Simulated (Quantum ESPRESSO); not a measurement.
# A series of single points on GaAs

System: GaAs (4 atoms in the cell).
Method: Kohn-Sham DFT of a periodic cell, r2SCAN, SG15 PBE 1.2, no spin polarisation (Quantum ESPRESSO 7.5).

The 7 runs differ only in the geometry, by an even scaling of the cell at fixed fractional positions. The structure derives from a Materials Project entry.

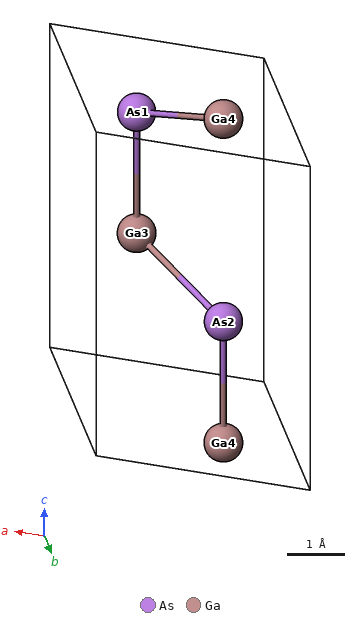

Figure 1. The structure of run 4 (ball-and-stick view of the cell of the calculation, seen at an oblique angle; atoms are numbered from 1 in the order of the input). An atom can appear more than once, as a periodic image.

## Input of run 4
```
&CONTROL
  calculation = 'scf'
  prefix = 'pwscf'
  outdir = './tmp'
  pseudo_dir = './pseudo'
  tstress = .true.
  disk_io = 'nowf'
/
&SYSTEM
  ibrav = 0
  nat = 4
  ntyp = 2
  ecutwfc = 88
  nbnd = 26
  input_dft = 'r2scan'
  occupations = 'smearing'
  smearing = 'fd'
  degauss = 0.00367493
  nosym = .true.
  nr1 = 48
  nr2 = 48
  nr3 = 96
/
&ELECTRONS
  conv_thr = 1d-08
  electron_maxstep = 120
  mixing_beta = 0.5
/
ATOMIC_SPECIES
As    74.9216 As_ONCV_PBE-1.2.upf
Ga    69.7230 Ga_ONCV_PBE-1.2.upf
CELL_PARAMETERS angstrom
   3.9935904432    0.0000000000    0.0000000000
  -1.9967952216    3.4585507761    0.0000000000
   0.0000000000    0.0000000000    6.5861091900
ATOMIC_POSITIONS crystal
As     0.6666666667    0.3333333333    0.8740159000
As     0.3333333333    0.6666666667    0.3740159000
Ga     0.6666666667    0.3333333333    0.4999841000
Ga     0.3333333333    0.6666666667    0.9999841000
K_POINTS automatic
4 4 2 0 0 0
```

Command:
```bash
OMP_NUM_THREADS=1 mpirun -n 4 pw.x -nk 2 -in pw.in > pw.out
```

Run 5 differs from it as follows:
```diff
-   3.9935904432    0.0000000000    0.0000000000
-  -1.9967952216    3.4585507761    0.0000000000
-   0.0000000000    0.0000000000    6.5861091900
+   4.0200388328    0.0000000000    0.0000000000
+  -2.0100194164    3.4814557534    0.0000000000
+   0.0000000000    0.0000000000    6.6297270783
```

## Results, with one run withheld

```csv
run,volume per atom (Å³),"free energy per atom, from the lowest run given (meV)",pressure (GPa),gap on the mesh (eV)
1,21.377,15.98,4.63,0.97
2,21.832,5.64,2.68,0.88
3,22.287,0.51,0.95,0.71
4,22.742,0.00,−0.57,0.54
5,23.197,?,?,?
6,23.652,10.53,−3.00,0.24
7,24.106,20.25,−3.81,0.10
```

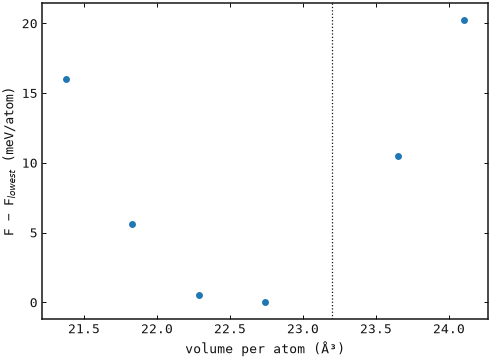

Figure 2. Free energy per atom of the runs given; the dotted line marks run 5.

Estimate the energy of run 5 from the others.

A cubic polynomial in V^(−2/3) (the Birch–Murnaghan form), fitted to the 6 runs given, misses them by at most 0.06 meV per atom. With x = V^(−2/3) − 0.12498 Å⁻², it reads F = −0.21836 − 390.35 x + 7.3555e+05 x² + 7.2273e+06 x³ (meV per atom). At run 5 it gives 3.56 meV per atom, and the run itself gives 3.54. The slope of the fit gives a pressure −dF/dV of −1.86 GPa there, and the run prints −1.90 GPa. The fit has its minimum at 22.561 Å³ per atom, where V d²F/dV² gives 73.4 GPa. Cell shape and fractional positions are held, so this is the stiffness under even scaling; the relaxed bulk modulus wasn't computed. The gap on the mesh goes, without turning, from 0.97 eV in run 1 to 0.10 eV in run 7; run 5 has 0.39 eV. These are gaps of this functional on this mesh, which can miss the band edges; they aren't the measured gap.

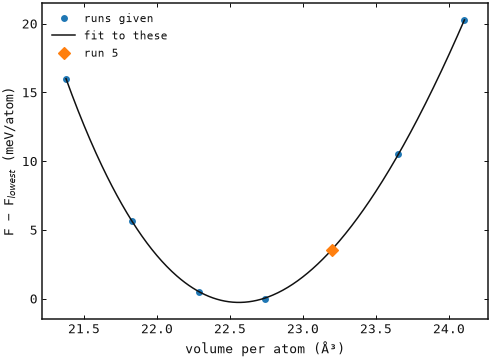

Figure 3. The fit and the withheld run.

## Some lines of the output (run 5)
```
[...]
     total energy              =    -285.64895413 Ry
     total energy              =    -285.66863580 Ry
     total energy              =    -285.67025688 Ry
     total energy              =    -285.67035641 Ry
     total energy              =    -285.67036575 Ry
     total energy              =    -285.67036898 Ry
     total energy              =    -285.67036925 Ry
     total energy              =    -285.67036927 Ry
     total energy              =    -285.67036928 Ry
     the Fermi energy is     7.0185 ev
!    total energy              =    -285.67036928 Ry
     The total energy is F=E-TS. E is the sum of the following terms:
     Computing stress (Cartesian axis) and pressure
          total   stress  (Ry/bohr**3)                   (kbar)     P=      -18.98
```

Notes: Further notes kept with the run: potentials made for another functional. Notes on the run: negative rho. Points of doubt noted for this run: coarse mesh; potentials made for another functional.

Timing: 7 timed runs behind this (r2SCAN single point; inputs of 4 atoms) took 88 s to 1.7 min of wall time each (median 97 s), on 4 MPI ranks of Arm Neoverse V1. The hosts were shared with other jobs, which can slow a run.
